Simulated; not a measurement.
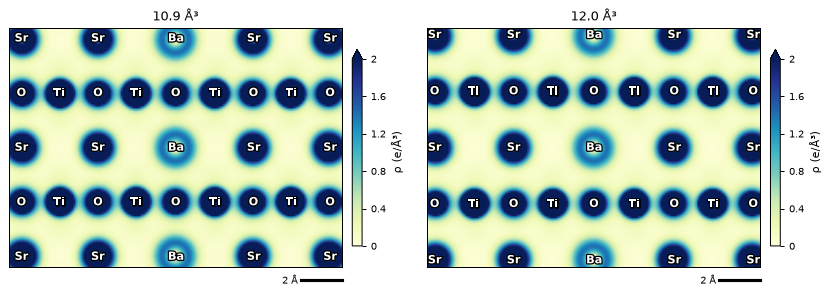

BaSr3Ti4O12. The valence pseudo-density of cells scaled evenly to different volumes (given per atom above each panel), on the (110) plane of each (indices in the axes of the cell below), at one length scale and on one colour scale.

A structure from a database of computed crystals, not necessarily the ambient phase; computed without spin polarisation.

The calculation used an electronic-structure code, DFT PBEsol, scalar-relativistic, plane waves, PAW.

In a PAW calculation such maps are meaningful between the atoms, not at the nuclei.

The largest cell:

```
Ba Sr Ti O
1.0
     3.91138    0.00000    0.00000
     0.00000    3.91138    0.00000
     0.00000    0.00000   15.64373
Ba Sr Ti O
1 3 4 12
Cartesian
  0.0000 0.0000 0.0000
  0.0000 0.0000 3.9450
  0.0000 0.0000 7.8219
  0.0000 0.0000 11.6987
  1.9557 1.9557 2.0080
  1.9557 1.9557 5.8827
  1.9557 1.9557 9.7611
  1.9557 1.9557 13.6357
  0.0000 1.9557 2.0327
  0.0000 1.9557 5.8834
  0.0000 1.9557 9.7603
  0.0000 1.9557 13.6110
  1.9557 1.9557 0.0000
  1.9557 1.9557 3.9422
  1.9557 1.9557 7.8219
  1.9557 1.9557 11.7015
  1.9557 0.0000 2.0327
  1.9557 0.0000 5.8834
  1.9557 0.0000 9.7603
  1.9557 0.0000 13.6110
```

| volume (Å³/atom) | Ti–O contact in the plane (Å) | ρ at its midpoint (e/Å³) | pressure (GPa) | gap on the mesh (eV) | 
| --- | --- | --- | --- | --- |
| 10.89 | 1.878 | 0.849 | 21.4 | 1.97 | 
| 11.61 | 1.916 | ? | ? | ? | 
| 11.97 | 1.934 | 0.750 | 0.0 | 1.83 | 

### What values belong in the row with question marks?

Over the known rows ln ρ falls by 2.21 per Å of Ti–O distance (the line through the two), which gives 0.780 e/Å³ at 1.916 Å; the calculation gives 0.786 e/Å³. For the pressure, a straight line in volume between the neighbouring rows gives 7.1 GPa; the calculation gives 6.0, lower because pressure rises ever faster on compression. For the gap on the mesh, a straight line in volume between the neighbouring rows gives 1.88 eV; the calculation gives 1.88.

Wall times with 20 atoms in the input: PBEsol fixed-volume relaxation (2 runs), 1.7 to 2.1 min each; PBEsol cell relaxation, 3.6 min. They ran on 4 threads of Intel Xeon at 2.5 GHz (Skylake/Cascade Lake). Launch command: `dft run input.yaml --threads 4 --pin off --max-ram 10240MiB --backend cpu --events-out ev --progress --plain --runs-dir out`. This isn't a like-for-like benchmark. The hosts were shared with other jobs. The program was a development build.
